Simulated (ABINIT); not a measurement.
## Ti₃Si: band-structure run

Ti₃Si (4 atoms in the cell), computed with Kohn-Sham DFT of a periodic cell, PBEsol, PseudoDojo NC SR PBEsol v0.4.1 standard (ABINIT 10.8.3).

The structure derives from a Materials Project entry. The run did not end well.

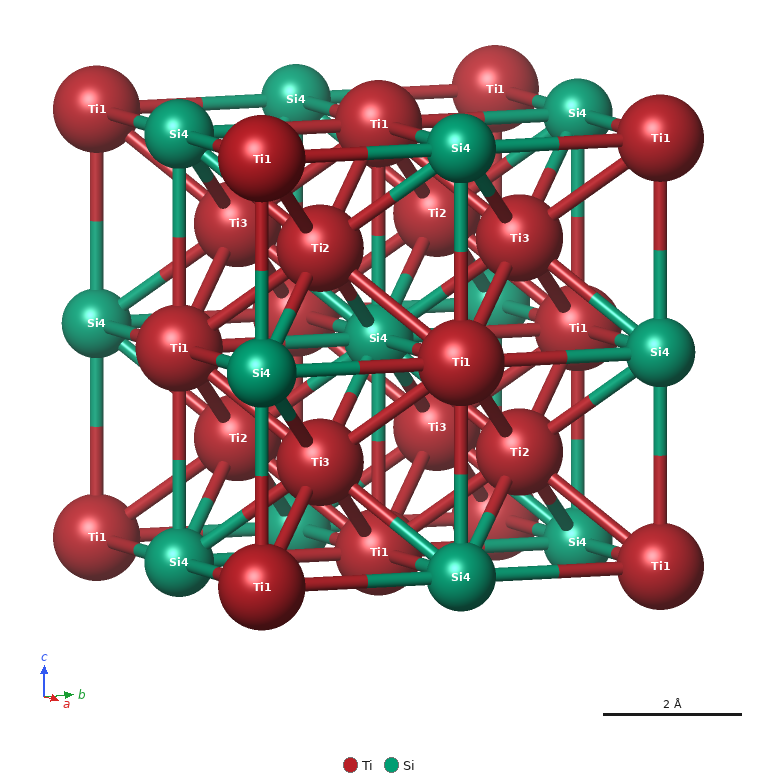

*The input geometry (ball-and-stick view of the cell 4 times as large as that of the calculation, set on its symmetry axes, seen slightly off an axis; atoms are numbered from 1 in the order of the input). An atom can appear more than once, as a periodic image.*

### Input
```
# Datasets: ground state, then fixed potential
ndtset 2

# Pseudopotentials
pp_dirpath "./"
pseudos "Ti.upf, Si.upf"

# Structure
acell 3*1.0 Angstrom
rprim
     0.0000000000     3.1443560000     3.1443560000
     3.1443560000     0.0000000000     3.1443560000
     3.1443560000     3.1443560000     0.0000000000
ntypat 2
znucl 22 14
natom 4
typat 1 1 1 2
xcart
     0.0000000000     0.0000000000     0.0000000000
     1.5721780000     1.5721780000     1.5721780000
     4.7165340000     4.7165340000     4.7165340000
     3.1443560000     3.1443560000     3.1443560000 Angstrom

# Plane-wave basis
ecut 42.0

# Exchange and correlation
ixc -116133

# Bands and occupations
occopt 3
tsmear 0.05 eV

# SCF cycle
nstep 100

# Output
iomode 3
prtwf 0
prteig 0
prtebands 0
enunit 1
prtden1 1
prtvha1 1
prtvclmb1 1
prtpot1 1
prtelf1 1

# Dataset 1
kptopt1 1
ngkpt1 7 7 7
nshiftk1 1
shiftk1 0.0 0.0 0.0
nband1 24
tolvrs1 1.0e-10

# Dataset 2: bands along G-X-W-K-G-L-U-W-L-K
iscf2 -2
getden2 1
nband2 30
nbdbuf2 4
tolwfr2 1.0e-11
kptopt2 -9
ndivsm2 8
prteig2 1
kptbounds2
     0.0000000000     0.0000000000     0.0000000000
     0.5000000000     0.0000000000     0.5000000000
     0.5000000000     0.2500000000     0.7500000000
     0.3750000000     0.3750000000     0.7500000000
     0.0000000000     0.0000000000     0.0000000000
     0.5000000000     0.5000000000     0.5000000000
     0.6250000000     0.2500000000     0.6250000000
     0.5000000000     0.2500000000     0.7500000000
     0.5000000000     0.5000000000     0.5000000000
     0.3750000000     0.3750000000     0.7500000000
```

Run on 4 threads of Arm Neoverse V2, 24 GiB of memory available, shared host.

Launch command:
```bash
mpirun --bind-to none -np 4 abinit run.abi > log 2>&1
```

### What the program printed
```
.Version 10.8.3 of ABINIT
 DATASET    1 : space group Fm -3 m (#225); Bravais cF (face-center cubic)
================================================================================
 Values of the parameters that define the memory need for DATASET  1.
     intxc =       0    ionmov =       0      iscf =       7    lmnmax =       6
     lnmax =       6     mgfft =      50  mpssoang =       3    mqgrid =    3001
     natom =       4  nloc_mem =       1    nspden =       1   nspinor =       1
    nsppol =       1      nsym =      48    n1xccc =    2501    ntypat =       2
    occopt =       3   xclevel =       2
       mpw =        5476          nfft =      125000          nkpt =          20
================================================================================
================================================================================

 DATASET    2 : space group Fm -3 m (#225); Bravais cF (face-center cubic)
================================================================================
 Values of the parameters that define the memory need for DATASET  2.
     intxc =       0    ionmov =       0      iscf =      -2    lmnmax =       6
     lnmax =       6     mgfft =      50  mpssoang =       3    mqgrid =    3001
     natom =       4  nloc_mem =       1    nspden =       1   nspinor =       1
    nsppol =       1      nsym =      48    n1xccc =    2501    ntypat =       2
    occopt =       3   xclevel =       2
       mpw =        5561          nfft =      125000          nkpt =         139
================================================================================
================================================================================

--------------------------------------------------------------------------------
------------- Echo of variables that govern the present computation ------------
--------------------------------------------------------------------------------
 -outvars: echo values of preprocessed input variables --------
            acell      1.8897261259E+00  1.8897261259E+00  1.8897261259E+00 Bohr
              amu      4.78800000E+01  2.80855000E+01
             ecut      4.20000000E+01 Hartree
           enunit           1
           getden1          0
           getden2          1
             iscf1          7
             iscf2         -2
                       outvar_i_n : Printing only first  50 k-points.
              ixc     -116133
           jdtset        1    2
                       outvar_i_n : Printing only first  50 k-points.
           kptopt1          1
           kptopt2         -9
         kptrlatt        7    0    0      0    7    0      0    0    7
          kptrlen1     5.88225186E+01
          kptrlen2     3.00000000E+01
            natom           4
            nband1         24
            nband2         30
           nbdbuf1          0
           nbdbuf2          4
           ndtset           2
           ndivsm1          0
           ndivsm2          8
            ngfft          50      50      50
             nkpt1         20
             nkpt2        139
            nstep         100
             nsym          48
           ntypat           2
           occopt           3
        prtebands           0
           prteig1          0
           prteig2          1
           prtelf1          1
           prtelf2          0
           prtpot1          1
           prtpot2          0
         prtvclmb1          1
         prtvclmb2          0
           prtvha1          1
           prtvha2          0
            prtwf           0
            rprim      0.0000000000E+00  3.1443560000E+00  3.1443560000E+00
                       3.1443560000E+00  0.0000000000E+00  3.1443560000E+00
                       3.1443560000E+00  3.1443560000E+00  0.0000000000E+00
           shiftk1     0.00000000E+00  0.00000000E+00  0.00000000E+00
           shiftk2     5.00000000E-01  5.00000000E-01  5.00000000E-01
          spgroup         225
           tolvrs1     1.00000000E-10
           tolvrs2     0.00000000E+00
           tolwfr1     0.00000000E+00
           tolwfr2     1.00000000E-11
           tsmear      1.83746611E-03 Hartree
            typat      1  1  1  2
                       outvars : Printing only first  50 k-points.
           xangst      0.0000000000E+00  0.0000000000E+00  0.0000000000E+00
                       1.5721780000E+00  1.5721780000E+00  1.5721780000E+00
                       4.7165340000E+00  4.7165340000E+00  4.7165340000E+00
                       3.1443560000E+00  3.1443560000E+00  3.1443560000E+00
            xcart      0.0000000000E+00  0.0000000000E+00  0.0000000000E+00
                       2.9709858412E+00  2.9709858412E+00  2.9709858412E+00
                       8.9129575235E+00  8.9129575235E+00  8.9129575235E+00
                       5.9419716824E+00  5.9419716824E+00  5.9419716824E+00
             xred      0.0000000000E+00  0.0000000000E+00  0.0000000000E+00
                       2.5000000000E-01  2.5000000000E-01  2.5000000000E-01
                       7.5000000000E-01  7.5000000000E-01  7.5000000000E-01
                       5.0000000000E-01  5.0000000000E-01  5.0000000000E-01
            znucl       22.00000   14.00000

================================================================================

 chkinp: Checking input parameters for consistency, jdtset=   1.

 chkinp: Checking input parameters for consistency, jdtset=   2.

================================================================================
== DATASET  1 ==================================================================

--- !DatasetInfo
iteration_state: {dtset: 1, }
dimensions: {natom: 4, nkpt: 20, mband: 24, nsppol: 1, nspinor: 1, nspden: 1, mpw: 5476, }
cutoff_energies: {ecut:  42.0, pawecutdg:  -1.0, }
electrons: {nelect:   4.00000000E+01, charge:   0.00000000E+00, occopt:   3.00000000E+00, tsmear:   1.83746611E-03, }
meta: {optdriver: 0, ionmov: 0, optcell: 0, iscf: 7, paral_kgb: 0, }
...

 Real(R)+Recip(G) space primitive vectors, cartesian coordinates (Bohr,Bohr^-1):
 R(1)=  0.0000000  5.9419717  5.9419717  G(1)= -0.0841472  0.0841472  0.0841472
 R(2)=  5.9419717  0.0000000  5.9419717  G(2)=  0.0841472 -0.0841472  0.0841472
 R(3)=  5.9419717  5.9419717  0.0000000  G(3)=  0.0841472  0.0841472 -0.0841472
 Unit cell volume ucvol=  4.1958671E+02 bohr^3
 Angles (23,13,12)=  6.00000000E+01  6.00000000E+01  6.00000000E+01 degrees

 getcut: wavevector=  0.0000  0.0000  0.0000  ngfft=  50  50  50
         ecut(hartree)=     42.000   => boxcut(ratio)=   2.04037

--- Pseudopotential description ------------------------------------------------
- pspini: atom type   1  psp file is ./Ti.upf
12 -116133 2 -1 1586                          pspcod,pspxc,lmax,lloc,mmax
     nproj     2     2     2

- pspini: atom type   2  psp file is ./Si.upf
12 -116133 2 -1 1510                          pspcod,pspxc,lmax,lloc,mmax
     nproj     2     2     2

   2.08689168E+03                                ecore*ucvol(ha*bohr**3)
--------------------------------------------------------------------------------

================================================================================

--- !BeginCycle
iteration_state: {dtset: 1, }
solver: {iscf: 7, nstep: 100, nline: 4, wfoptalg: 0, }
tolerances: {tolvrs: 1.00E-10, }
...

     iter   Etot(hartree)      deltaE(h)  residm     vres2
 ETOT  1  -181.89363749435    -1.819E+02 1.172E-01 3.173E+02
 ETOT  2  -181.96240977552    -6.877E-02 5.743E-02 1.328E+03
 ETOT  3  -182.12161880142    -1.592E-01 9.289E-03 4.838E+02
 ETOT  4  -182.17268817417    -5.107E-02 9.811E-03 9.588E+01
 ETOT  5  -182.17768937129    -5.001E-03 6.070E-03 6.339E+01
 ETOT  6  -182.18622125129    -8.532E-03 3.771E-03 9.830E-01
 ETOT  7  -182.18656962943    -3.484E-04 4.944E-03 7.879E-02
 ETOT  8  -182.18657132422    -1.695E-06 3.070E-03 4.383E-01
 ETOT  9  -182.18664696746    -7.564E-05 3.458E-03 1.010E-02
 ETOT 10  -182.18665140549    -4.438E-06 1.971E-03 2.545E-02
 ETOT 11  -182.18665638381    -4.978E-06 2.164E-03 6.922E-03
 ETOT 12  -182.18665823045    -1.847E-06 1.076E-03 1.024E-04
 ETOT 13  -182.18665842669    -1.962E-07 8.116E-04 1.239E-03
 ETOT 14  -182.18665869833    -2.716E-07 4.782E-04 5.158E-05
 ETOT 15  -182.18665875013    -5.179E-08 3.648E-04 2.683E-05
 ETOT 16  -182.18665876738    -1.725E-08 1.936E-04 3.043E-05
 ETOT 17  -182.18665877815    -1.077E-08 1.546E-04 1.975E-06
 ETOT 18  -182.18665878140    -3.248E-09 7.511E-05 1.677E-07
 ETOT 19  -182.18665878242    -1.024E-09 6.451E-05 3.226E-07
 ETOT 20  -182.18665878294    -5.205E-10 2.850E-05 1.015E-07
 ETOT 21  -182.18665878307    -1.302E-10 2.761E-05 2.372E-07
 ETOT 22  -182.18665878306     1.447E-11 2.236E-05 8.489E-07
 ETOT 23  -182.18665878319    -1.271E-10 2.359E-05 2.531E-07
 ETOT 24  -182.18665878317     1.248E-11 2.080E-05 4.458E-07
 ETOT 25  -182.18665878321    -3.661E-11 2.228E-05 2.202E-07
 ETOT 26  -182.18665878322    -8.015E-12 1.918E-05 1.595E-07
 ETOT 27  -182.18665878323    -1.097E-11 2.091E-05 1.868E-07
 ETOT 28  -182.18665878324    -1.344E-11 1.719E-05 3.020E-09
 ETOT 29  -182.18665878324     5.684E-13 1.930E-05 1.088E-08
 ETOT 30  -182.18665878326    -2.115E-11 1.415E-05 1.052E-09
 ETOT 31  -182.18665878326     4.434E-12 1.978E-05 1.635E-09
 ETOT 32  -182.18665878325     3.268E-12 1.182E-05 8.874E-11

 At SCF step   32       vres2   =  8.87E-11 < tolvrs=  1.00E-10 =>converged.

 Compute ELF
--------------------------------------------------------------------------------

 Compute kinetic energy density

 Compute gradient of the electron density
 Electron Localization Function (ELF) [min:0;max:1]
)     Maximum=    8.7454E-01  at reduced coord.    0.9400    0.9600    0.9600
)     Minimum=    1.0881E-06  at reduced coord.    0.5000    0.5000    0.5000
   Integrated=    1.6351E+02

--------------------------------------------------------------------------------
 End of ELF section

 Cartesian components of stress tensor (hartree/bohr^3)
  sigma(1 1)=  1.69419927E-04  sigma(3 2)=  0.00000000E+00
  sigma(2 2)=  1.69419927E-04  sigma(3 1)=  0.00000000E+00
  sigma(3 3)=  1.69419927E-04  sigma(2 1)=  0.00000000E+00

--- !ResultsGS
iteration_state: {dtset: 1, }
comment   : Summary of ground state results
lattice_vectors:
- [  0.0000000,   5.9419717,   5.9419717, ]
- [  5.9419717,   0.0000000,   5.9419717, ]
- [  5.9419717,   5.9419717,   0.0000000, ]
lattice_lengths: [   8.40322,    8.40322,    8.40322, ]
lattice_angles: [ 60.000,  60.000,  60.000, ] # degrees, (23, 13, 12)
lattice_volume:   4.1958671E+02
convergence: {deltae:  3.268E-12, res2:  8.874E-11, residm:  1.182E-05, diffor: null, }
etotal    :  -1.82186659E+02
entropy   :   0.00000000E+00
fermie    :   3.73413321E-01
cartesian_stress_tensor: # hartree/bohr^3
- [  1.69419927E-04,   0.00000000E+00,   0.00000000E+00, ]
- [  0.00000000E+00,   1.69419927E-04,   0.00000000E+00, ]
- [  0.00000000E+00,   0.00000000E+00,   1.69419927E-04, ]
pressure_GPa:  -4.9845E+00
xred      :
- [  0.0000E+00,   0.0000E+00,   0.0000E+00, Ti]
- [  2.5000E-01,   2.5000E-01,   2.5000E-01, Ti]
- [  7.5000E-01,   7.5000E-01,   7.5000E-01, Ti]
- [  5.0000E-01,   5.0000E-01,   5.0000E-01, Si]
cartesian_forces: # hartree/bohr
- [ -0.00000000E+00,  -0.00000000E+00,  -0.00000000E+00, ]
- [ -0.00000000E+00,  -0.00000000E+00,  -0.00000000E+00, ]
- [ -0.00000000E+00,  -0.00000000E+00,  -0.00000000E+00, ]
- [ -0.00000000E+00,  -0.00000000E+00,  -0.00000000E+00, ]
force_length_stats: {min:   0.00000000E+00, max:   0.00000000E+00, mean:   0.00000000E+00, }
...

 Integrated electronic density in atomic spheres:
 ------------------------------------------------
 Atom  Sphere_radius  Integrated_density
    1        2.00000          9.64153535
    2        2.00000          9.56126534
    3        2.00000          9.56126534
    4        2.00000          1.70212186
================================================================================

 ----iterations are completed or convergence reached----

 Mean square residual over all n,k,spin=   39.883E-09; max=  11.822E-06
 reduced coordinates (array xred) for    4 atoms
       0.000000000000      0.000000000000      0.000000000000
       0.250000000000      0.250000000000      0.250000000000
       0.750000000000      0.750000000000      0.750000000000
       0.500000000000      0.500000000000      0.500000000000
 rms dE/dt=  0.0000E+00; max dE/dt=  0.0000E+00; dE/dt below (all hartree)
    1       0.000000000000      0.000000000000      0.000000000000
    2       0.000000000000      0.000000000000      0.000000000000
    3       0.000000000000      0.000000000000      0.000000000000
    4       0.000000000000      0.000000000000      0.000000000000

 cartesian coordinates (angstrom) at end:
    1      0.00000000000000     0.00000000000000     0.00000000000000
    2      1.57217800000000     1.57217800000000     1.57217800000000
    3      4.71653400000000     4.71653400000000     4.71653400000000
    4      3.14435600000000     3.14435600000000     3.14435600000000

 cartesian forces (hartree/bohr) at end:
    1     -0.00000000000000    -0.00000000000000    -0.00000000000000
    2     -0.00000000000000    -0.00000000000000    -0.00000000000000
    3     -0.00000000000000    -0.00000000000000    -0.00000000000000
    4     -0.00000000000000    -0.00000000000000    -0.00000000000000
 frms,max,avg= 0.0000000E+00 0.0000000E+00   0.000E+00  0.000E+00  0.000E+00 h/b

 cartesian forces (eV/Angstrom) at end:
    1     -0.00000000000000    -0.00000000000000    -0.00000000000000
    2     -0.00000000000000    -0.00000000000000    -0.00000000000000
    3     -0.00000000000000    -0.00000000000000    -0.00000000000000
    4     -0.00000000000000    -0.00000000000000    -0.00000000000000
 frms,max,avg= 0.0000000E+00 0.0000000E+00   0.000E+00  0.000E+00  0.000E+00 e/A
 length scales=  1.889726125908  1.889726125908  1.889726125908 bohr
              =  1.000000000000  1.000000000000  1.000000000000 angstroms
 Fermi (or HOMO) energy (eV) =  10.16109   Average Vxc (eV)= -11.89908
 Eigenvalues (   eV  ) for nkpt=  20  k points:
 kpt#   1, nband= 24, wtk=  0.00292, kpt=  0.0000  0.0000  0.0000 (reduced coord)
 -46.11614  -46.02985  -45.63565  -22.53793  -22.53793  -22.53793  -22.51996  -22.51996
 -22.51996  -21.97951  -21.97951  -21.97951    0.77013    7.43370    7.43370    7.43370
   8.16068    8.16068   10.14011   10.14011   10.14011   12.25294   12.45309   12.45312
 prteigrs : prtvol=0 or 1, do not print more k-points.

--- !EnergyTerms
iteration_state     : {dtset: 1, }
comment             : Components of total free energy in Hartree
kinetic             :  7.24413440559107E+01
hartree             :  4.00118862614015E+01
xc                  : -2.75997522843660E+01
Ewald energy        : -1.29938454231322E+02
psp_core            :  4.97368388620389E+00
local_psp           : -1.43850391821450E+02
non_local_psp       :  1.77758568280702E+00
internal            : -1.82184098450815E+02
'-kT*entropy'       : -2.56033243973212E-03
total_energy        : -1.82186658783255E+02
total_energy_eV     : -4.95755154101589E+03
band_energy         : -2.04787055622554E+01
...

 Cartesian components of stress tensor (hartree/bohr^3)
  sigma(1 1)=  1.69419927E-04  sigma(3 2)=  0.00000000E+00
  sigma(2 2)=  1.69419927E-04  sigma(3 1)=  0.00000000E+00
  sigma(3 3)=  1.69419927E-04  sigma(2 1)=  0.00000000E+00

-Cartesian components of stress tensor (GPa)         [Pressure= -4.9845E+00 GPa]
- sigma(1 1)=  4.98450633E+00  sigma(3 2)=  0.00000000E+00
- sigma(2 2)=  4.98450633E+00  sigma(3 1)=  0.00000000E+00
- sigma(3 3)=  4.98450633E+00  sigma(2 1)=  0.00000000E+00

================================================================================
== DATASET  2 ==================================================================

--- !DatasetInfo
iteration_state: {dtset: 2, }
dimensions: {natom: 4, nkpt: 139, mband: 30, nsppol: 1, nspinor: 1, nspden: 1, mpw: 5561, }
cutoff_energies: {ecut:  42.0, pawecutdg:  -1.0, }
electrons: {nelect:   4.00000000E+01, charge:   0.00000000E+00, occopt:   3.00000000E+00, tsmear:   1.83746611E-03, }
meta: {optdriver: 0, ionmov: 0, optcell: 0, iscf: -2, paral_kgb: 0, }
...

 mkfilename : getden/=0, take file _DEN from output of DATASET   1.

 Real(R)+Recip(G) space primitive vectors, cartesian coordinates (Bohr,Bohr^-1):
 R(1)=  0.0000000  5.9419717  5.9419717  G(1)= -0.0841472  0.0841472  0.0841472
 R(2)=  5.9419717  0.0000000  5.9419717  G(2)=  0.0841472 -0.0841472  0.0841472
 R(3)=  5.9419717  5.9419717  0.0000000  G(3)=  0.0841472  0.0841472 -0.0841472
 Unit cell volume ucvol=  4.1958671E+02 bohr^3
 Angles (23,13,12)=  6.00000000E+01  6.00000000E+01  6.00000000E+01 degrees

 getcut: wavevector=  0.0000  0.0000  0.0000  ngfft=  50  50  50
         ecut(hartree)=     42.000   => boxcut(ratio)=   2.04037
--------------------------------------------------------------------------------

================================================================================
```

### What the run reported

| quantity | value |
| --- | --- |
| outcome | stopped at the time limit |
| space group (tolerance 0.01 Å) | Fm-3m (225) |
| electrons treated | 40 |
| free energy | −4957.5515 eV |
| Fermi energy | 10.161 eV |
| gap on the k-point mesh | none (metallic) |
| pressure | −4.98 GPa |
| largest force (length of the vector) | under 0.001 eV/Å |
| wall time | 6.5 min |
| peak memory | 0.4 GiB |

### Diagnosis

The run was cut off by its time limit, so the output is incomplete.
